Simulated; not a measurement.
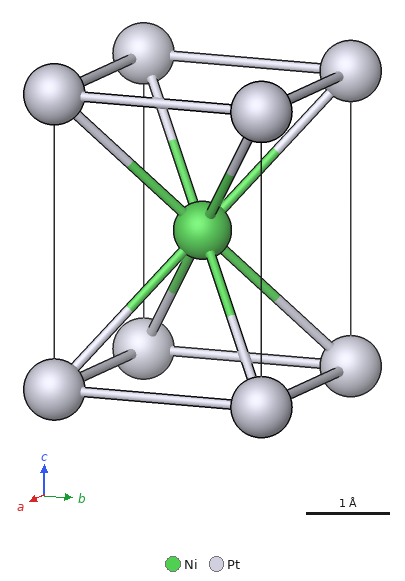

Lattice vibrations of a crystal of NiPt, space group P4/mmm (No. 123), at the zone centre. A ball-and-stick model of the cell of the calculation, seen slightly off an axis.

Method: DFT PBE, scalar-relativistic, plane waves, PAW.

Input file:
```yaml
crystal:
  lattice:
    - [2.7192075723, 0.0, 0.0]
    - [0.0, 2.7192075723, 0.0]
    - [0.0, 0.0, 3.6307244735]
  atoms:
    - { symbol: Ni, position: [0.5, 0.5, 0.5], spin: 0.83 }
    - { symbol: Pt, position: [0.0, 0.0, 0.0], spin: 0.37 }
basis:
  ecutwfc: 420
kpoints:
  mp_grid: { grid: [20, 20, 16] }
hamiltonian:
  xc: pbe
scf:
  occupations: { method: gaussian, width: 0.2 }
output:
  eigenvalues: true
  populations: true
magnetization:
  spin_polarized: true
phonons:
  method: dfpt
  eigenvectors: true
```

Command:
```bash
dft run input.yaml --threads 1 --pin off --max-ram 2560MiB --backend cpu --events-out ev --progress --plain --runs-dir out
```

The frequencies depend somewhat on the k-mesh and the smearing.

**List the optical modes.**

The calculation's cell holds 2 atoms, so there are 3 optical modes, in 2 levels. The optical modes span E_u + A₂u. No level is unstable.

```
level  symmetry  frequency (cm⁻¹)         activity
    1       E_u               172  infrared-active
    2       A₂u               231  infrared-active
```

In this calculation the crystal has no gap, so free carriers would screen its infrared response.

The modes drawn as arrows (one member of each degenerate set):

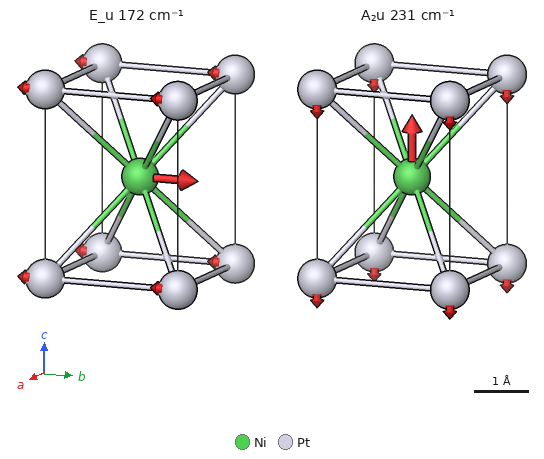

Run time: the PBE phonon run behind this needed 19 min on one thread of Intel Xeon Platinum 8259CL (Skylake/Cascade Lake), with a peak memory of 2.2 GiB. The host was shared, so the time is rough. The program was a development build.
